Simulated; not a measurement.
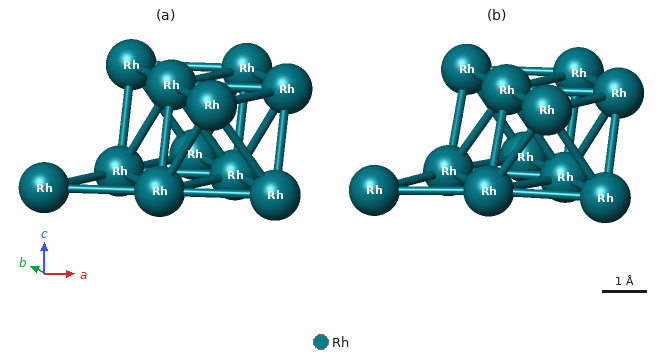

The structure of a slab of composition Rh (cut from the Fm-3m phase) before (left) and after (right) a constrained relaxation, at one scale.

Style: ball-and-stick. Shown: the atoms within 4.2 Å of the atom that moves most (axes of the 1 × 3 repeat of the cell, outlined in the plane, without the vacuum (origin shifted)), slightly off an axis.

Case: stripe over 3 of 6 cells, two steps. 12 atoms are held fixed.

Level of theory: DFT PBE, scalar-relativistic, plane waves, PAW. (plane-wave cutoff 420 eV; k-point mesh 2 × 12 × 1; occupations gaussian; smearing width 0.1 eV; no spin polarisation; dipole correction; atoms relaxed in a fixed cell; force threshold 0.02 eV/Å; at most 45 steps)

Summarise the run.

The atom that moves furthest is a Rh atom (0.16 Å at 42° to the normal (−c side)). The cell stays as it was. Among the contacts that change: Rh–Rh 2.708 → 2.588 Å, Rh–Rh 2.708 → 2.634 Å, Rh–Rh 2.708 → 2.683 Å, Rh–Rh 2.708 → 2.731 Å. Over 3 geometry steps the energy falls by 0.204 eV per cell of the calculation. Largest force component left free by the constraints: 0.79 eV/Å at the start, 0.013 eV/Å at the end. The run took 2.4 min on 4 threads of AMD EPYC 9R45 96-Core Processor (Zen 5) (shared host), peak memory 4.8 GiB.
